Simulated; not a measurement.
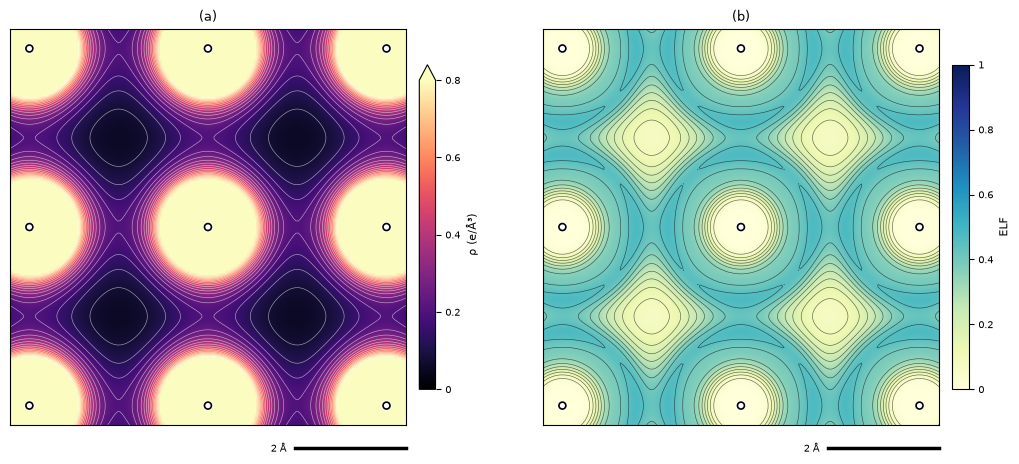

Figure. Sb. (a) valence pseudo-density; (b) electron localisation function on the (001) plane of the conventional cell. Circles mark the nuclei in the plane (Sb).

Space group I4/mmm; a cell that goes back to a database of computed crystals (as listed there, or changed since), not necessarily the ambient phase.

Method: Kohn-Sham DFT of a periodic cell, PBE, built-in PAW.

The density is the valence pseudo-density of a PAW calculation; it isn't the true density close to the nuclei.

Input

```
crystal:
  lattice:
    - [-1.5765401831, 1.5765401831, 2.7119384313]
    - [1.5765401831, -1.5765401831, 2.7119384313]
    - [1.5765401831, 1.5765401831, -2.7119384313]
  atoms:
    - { symbol: Sb, position: [0.0, 0.0, 0.0] }
hamiltonian:
  xc: pbe
  pseudopotentials: { kind: paw }
kpoints:
  mp_grid: { grid: [12, 12, 12] }
scf:
  occupations: { method: fermi_dirac, width: 0.05 }
output:
  forces: true
  stress: true
  eigenvalues: true
  write_density: true
  write_potential: true
  elf: true
  volumetric_format: npy
relax:
  f_tol: 0.01
  max_steps: 40
  cell: { stress_tol: 0.05 }
```

Launched as:

```sh
dft run input.yaml --threads 2 --pin off --max-ram 5632MiB --backend cpu --events-out ev --progress --plain --runs-dir out
```

Below, planes, directions and counts refer to the conventional cell (a = 3.22 Å, b = 3.22 Å, c = 5.31 Å, α = 90.00°, β = 90.00°, γ = 90.00°).

The fields are those of the run's last geometry, not of the input's.

> What does the map show?

Atoms in the plane: Sb.
Sb–Sb (3.22 Å): ρ is about 0.2 e/Å³ halfway; the ELF is about 0.40 at the midpoint.
Between the atoms the lowest density in this plane is 0.06 e/Å³.

> Does the calculation give a band gap?

It is metallic or semimetallic at this level of theory: no gap opens.

Cost: the PBE cell relaxation behind this needed 18 s of wall time on 2 threads of Arm Neoverse V1, with a peak memory of 0.35 GiB. The host was shared, and the program was a development build.
